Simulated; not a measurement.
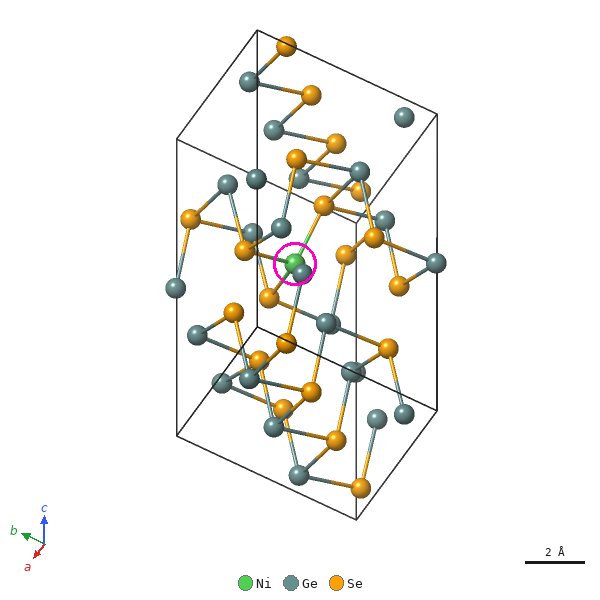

An orthographic ball-and-stick view of the structure, from a general direction. One supercell is framed, with atoms on its boundary repeated. The host is GeSe, in a cell of 32 sites, and the cell is neutral. A ring marks the defect's site.

Where does the cell differ from the host, and how?

Nickel on a germanium site (a substitutional impurity). It is bonded to three Se in a trigonal pyramidal arrangement at about 2.3 Å.

Theory: DFT PBE, scalar-relativistic, plane waves, PAW. Numerical settings: a cutoff energy of 420 eV, 2×2×2 k-mesh, Gaussian smearing of 0.01 eV, collinear spins.

Is there a net spin in the supercell?

Yes, a net moment of 2.0 μB per cell in this solution.

The atoms were relaxed in the host's cell with DFT PBE, scalar-relativistic, plane waves, PAW.

Time and hardware: the PBE relaxation behind this (32 atoms in its input) took 22 min of wall time on 4 threads of Arm Neoverse V1, with a peak memory of 4.7 GiB. The machine was shared, so the time is rough. The program was a development build.
